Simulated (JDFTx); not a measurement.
# Energy of In$_{2}$Pt along an even scaling of the cell

System: In$_{2}$Pt (Fm-3m, 3 atoms in the cell).
Method: Kohn-Sham DFT of a periodic cell, PBEsol, PseudoDojo-SR-PBEsol-0.4.1-standard, no spin polarisation (JDFTx 1.7.0 (patched build)).

The 7 runs differ only in the geometry, by an even scaling of the cell at fixed fractional positions. The structure derives from an entry of the Crystallography Open Database.

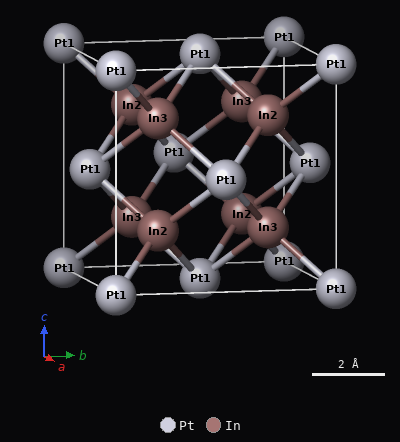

Figure 1. The structure of run 4 (ball-and-stick view of the cell 4 times as large as that of the calculation, set on its symmetry axes, seen slightly off an axis; atoms are numbered from 1 in the order of the input). An atom can appear more than once, as a periodic image.

### Input of run 4
```
lattice \
    0.0000000000     6.0131085286     6.0131085286 \
    6.0131085286     0.0000000000     6.0131085286 \
    6.0131085286     6.0131085286     0.0000000000
coords-type Lattice
ion Pt     0.0000000000     0.0000000000     0.0000000000 1
ion In     0.7500000000     0.7500000000     0.7500000000 1
ion In     0.2500000000     0.2500000000     0.2500000000 1

ion-species pseudo/Pt.upf
ion-species pseudo/In.upf
elec-cutoff 42 336
elec-ex-corr gga-PBEsol
kpoint-folding 7 7 7
elec-smearing Fermi 0.0018374661
elec-n-bands 30
electronic-SCF nIterations 100 energyDiffThreshold 1e-09
electronic-minimize nIterations 30 energyDiffThreshold 1e-7
forces-output-coords Cartesian

dump-name run.$VAR
dump End Ecomponents EigStats BandEigs Kpoints Forces Stress
```

Command:
```bash
jdftx -c 1 -i In2Pt.in -o In2Pt.out
```

Run 3 differs from it as follows:
```diff
-    0.0000000000     6.0131085286     6.0131085286 \
-    6.0131085286     0.0000000000     6.0131085286 \
-    6.0131085286     6.0131085286     0.0000000000
+    0.0000000000     5.9727508794     5.9727508794 \
+    5.9727508794     0.0000000000     5.9727508794 \
+    5.9727508794     5.9727508794     0.0000000000
```

### Results, with one run withheld

| run | volume per atom (Å³) | free energy per atom, from the lowest run given (meV) | pressure (GPa) |
| --- | --- | --- | --- |
| 1 | 20.190 | 36.73 | 8.89 |
| 2 | 20.620 | 17.05 | 5.83 |
| 3 | 21.049 | ? | ? |
| 4 | 21.479 | 0.00 | 0.72 |
| 5 | 21.908 | 0.95 | −1.40 |
| 6 | 22.338 | 7.24 | −3.27 |
| 7 | 22.767 | 18.23 | −4.92 |

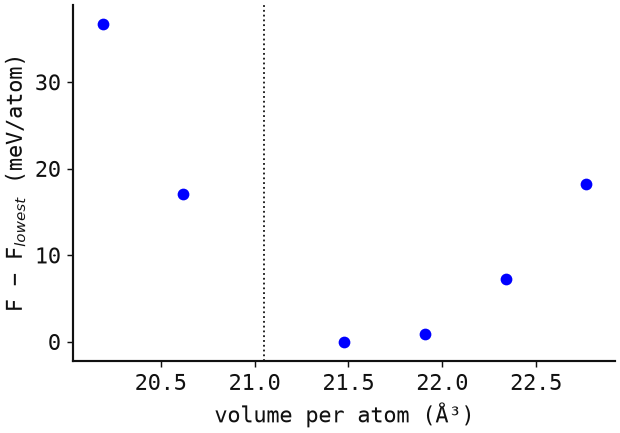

Figure 2. Free energy per atom of the runs given; the dotted line marks run 3.

Fit the runs given and predict run 3.

A cubic polynomial in V^(−2/3) (the Birch–Murnaghan form), fitted to the 6 runs given, misses them by at most 0.01 meV per atom. With x = V^(−2/3) − 0.12926 Å⁻², it reads F = −0.14435 + 819.81 x + 1.0008e+06 x² + 4.5627e+06 x³ (meV per atom). At run 3 it gives 5.12 meV per atom, and the run itself gives 5.11. The slope of the fit gives a pressure −dF/dV of 3.13 GPa there, and the run prints 3.11 GPa. The fit has its minimum at 21.621 Å³ per atom, where V d²F/dV² gives 109 GPa: the bulk modulus at this level, since symmetry fixes the shape and the positions.

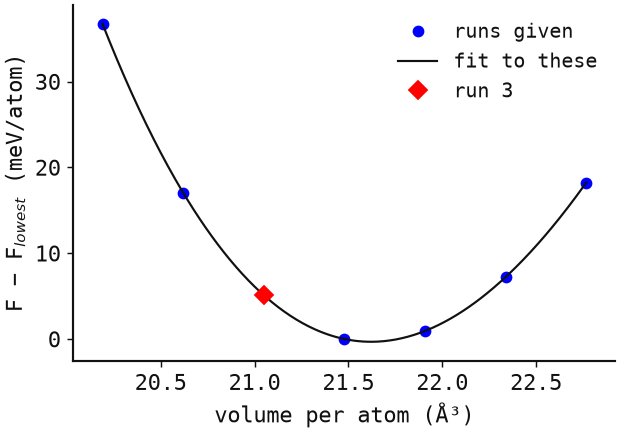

Figure 3. The fit and the withheld run.

### Some lines of the output (run 3)
```
[...]
unit cell volume = 426.141
     Etot =     -234.6089325131441399
        F =     -234.6094390198431086
	HOMO-LUMO gap: +0.005168
	Optical gap  : +0.027201 at state 10 ( [ +0.000000 +0.285714 +0.285714 ] spin 0 )
```

Notes: Spin–orbit coupling is left out, which matters for Pt.

Time and hardware: 7 timed runs behind this (PBEsol equation of state; inputs of 3 atoms) took 2.6 to 3.2 min of wall time each (median 2.9 min), on one thread of Intel Xeon 6975P-C (Granite Rapids). The hosts were shared, so the times are rough.
